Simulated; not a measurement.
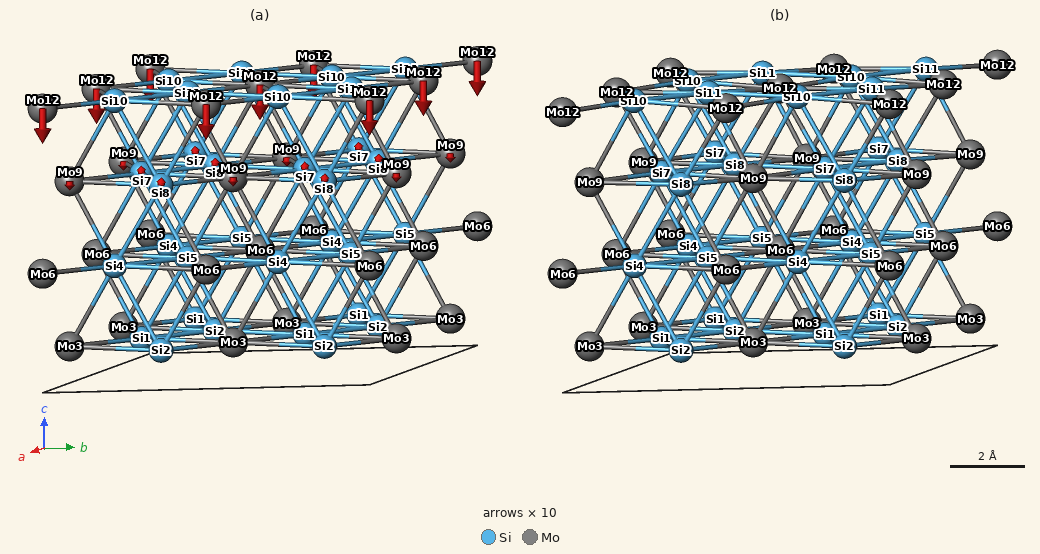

The structure of a slab of composition Si2Mo (cut from the I4/mmm phase) before (left) and after (right) a constrained relaxation, at one scale. The red arrows give the displacements, magnified 10 times.

A ball-and-stick model of the 2 × 2 repeat of the cell, outlined in the plane, without the vacuum, seen slightly off an axis.

Case: clean slab, lower half held. The slab is the (1 1 0) face of Si2Mo. 6 atoms are held fixed.

Theory: DFT PBEsol, scalar-relativistic, plane waves, PAW.

The input:
```yaml
crystal:
  lattice:
    - [4.5114405025, 0.0, 0.0]
    - [-2.2557202513, 3.9106920066, 0.0]
    - [0.0, 0.0, 23.7671607538]
  atoms:
    - { symbol: Si, position: [0.1649403354, 0.3298806707, 0.3576363238] }
    - { symbol: Si, position: [0.8350596646, 0.6701193293, 0.3576363238] }
    - { symbol: Mo, position: [0.5, 0.0, 0.3576363238] }
    - { symbol: Si, position: [0.6649403354, 0.3298806707, 0.4525454413] }
    - { symbol: Si, position: [0.3350596646, 0.6701193293, 0.4525454413] }
    - { symbol: Mo, position: [0.0, 0.0, 0.4525454413] }
    - { symbol: Si, position: [0.1649403354, 0.3298806707, 0.5474545587] }
    - { symbol: Si, position: [0.8350596646, 0.6701193293, 0.5474545587] }
    - { symbol: Mo, position: [0.5, 0.0, 0.5474545587] }
    - { symbol: Si, position: [0.6649403354, 0.3298806707, 0.6423636762] }
    - { symbol: Si, position: [0.3350596646, 0.6701193293, 0.6423636762] }
    - { symbol: Mo, position: [0.0, 0.0, 0.6423636762] }
basis:
  ecutwfc: 420
kpoints:
  mp_grid: { grid: [9, 9, 1] }
hamiltonian:
  xc: pbesol
scf:
  occupations: { method: gaussian, width: 0.1 }
output:
  forces: true
  eigenvalues: true
  write_density: true
  write_potential: true
  elf: true
  volumetric_format: npy
relax:
  adjacent_minimum: "off"
  f_tol: 0.03
  max_steps: 70
  constraints: [{ sites: [0, 1, 2, 3, 4, 5] }]
efield:
  axis: 3
  dipole_correction: true
  ramp_width: 0.04
```

Launched with:
```bash
dft run input.yaml --threads 2 --pin off --max-ram 5120MiB --backend cpu --events-out ev --progress --plain --runs-dir out
```

**Describe what moved and what it gained.**

The largest move is that of Mo12, 0.097 Å along the normal (−c). By element the largest moves are Mo 0.097 Å, Si 0.022 Å. The lattice vectors keep their values. Among the contacts that change: Si7–Mo12 2.599 → 2.495 Å, Si10–Si11 2.580 → 2.544 Å, Si4–Mo9 2.599 → 2.577 Å, Si10–Mo12 2.621 → 2.640 Å. After 4 geometry steps the energy has fallen by 91.1 meV per cell of the calculation. Largest force component left free by the constraints: 1.5 eV/Å at the start, 0.0036 eV/Å at the end.

Run time: a run of the PBEsol relaxation behind this (12 atoms in its input) took 60 s of wall time on 2 threads of AMD EPYC 9R45 (Zen 5), with a peak memory of 0.96 GiB. The host was shared with other jobs. The program was a development build.
